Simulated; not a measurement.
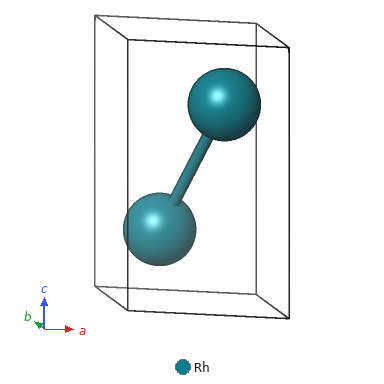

System: Rh, space group P6_3/mmc (No. 194). The picture shows the cell.

The given structure:
```yaml
crystal:
  lattice:
    - [2.72479, 0.00000, 0.00000]
    - [-1.36239, 2.35974, 0.00000]
    - [0.00000, 0.00000, 4.38484]
  atoms:
    - { symbol: Rh, position: [0.66667, 0.33333, 0.75000] }
    - { symbol: Rh, position: [0.33333, 0.66667, 0.25000] }
```

Input of one of the runs behind the figure:
```
crystal:
  lattice:
    - [2.7247892442, 0.0, 0.0]
    - [-1.3623946221, 2.3597367054, 0.0]
    - [0.0, 0.0, 4.384842503]
  atoms:
    - { symbol: Rh, position: [0.6666666667, 0.3333333333, 0.75] }
    - { symbol: Rh, position: [0.3333333333, 0.6666666667, 0.25] }
basis:
  ecutwfc: 420
kpoints:
  mp_grid: { grid: [18, 18, 10] }
hamiltonian:
  xc: pbe
scf:
  occupations: { method: gaussian, width: 0.1 }
output:
  forces: true
  stress: true
  eigenvalues: true
```

Calculation: energy, stress and cell of a relaxed crystal along a series of strains, atoms and what the cell freedom names relaxed within the symmetry; stress is positive in compression; plane waves with PAW datasets, Γ-centred k mesh; energies extrapolated to zero smearing. Level: PBE, no spin polarisation.

wave cutoff 420 eV; k mesh 18×18×10; occupations Gaussian; smearing width 0.1 eV; strain kind isotropic; cell freedom cell held, all vectors scaled.

What does the calculation give for the energy change, stress zz and volume change against strain? The strain takes the values −6, −4, −2, 0, 2, 4, 6 %.

The energy rises on both sides of the starting structure, which is therefore the lowest of these points. The energy change is 469 meV/atom at strain −6 % and 286 meV/atom at 6 %; the lowest computed point is at strain 0 % (0 meV/atom). The stress zz falls from 78 GPa at strain −6 % to −29 GPa at 6 %, and changes sign near 0 %. The volume change rises from −16.94 % at strain −6 % to 19.10 % at 6 %.

| strain (%) | energy change (meV/atom) | stress zz (GPa) | volume change (%) |
| --- | --- | --- | --- |
| −6 | 469 | 78 | −16.94 |
| −4 | 191 | 44 | −11.53 |
| −2 | 44 | 18 | −5.88 |
| 0 | 0 | 0 | 0.00 |
| 2 | 38 | −13 | 6.12 |
| 4 | 138 | −22 | 12.49 |
| 6 | 286 | −29 | 19.10 |

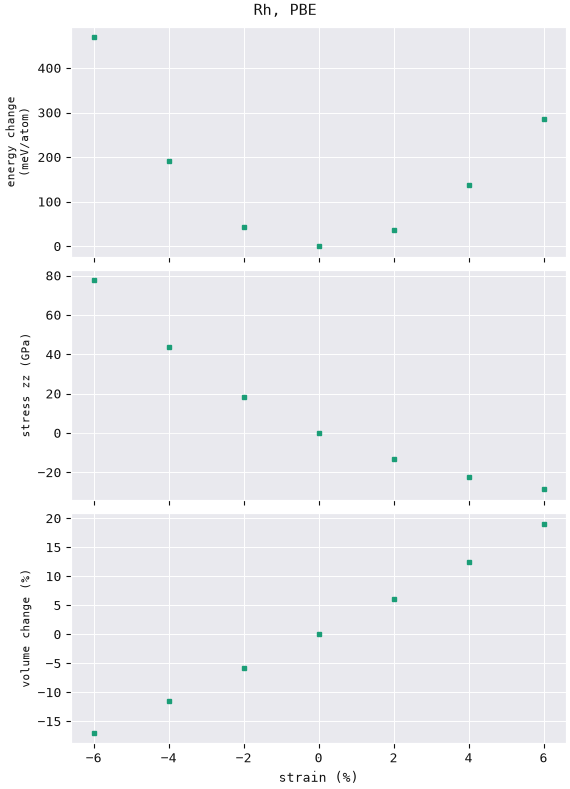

Note: far from the equilibrium volume.

Time and hardware: 7 timed runs behind this (PBE single point; inputs of 2 atoms) needed 7.8 to 11 s of wall time each (median 8.7 s), on one thread (processor not recorded). The program was a development build.
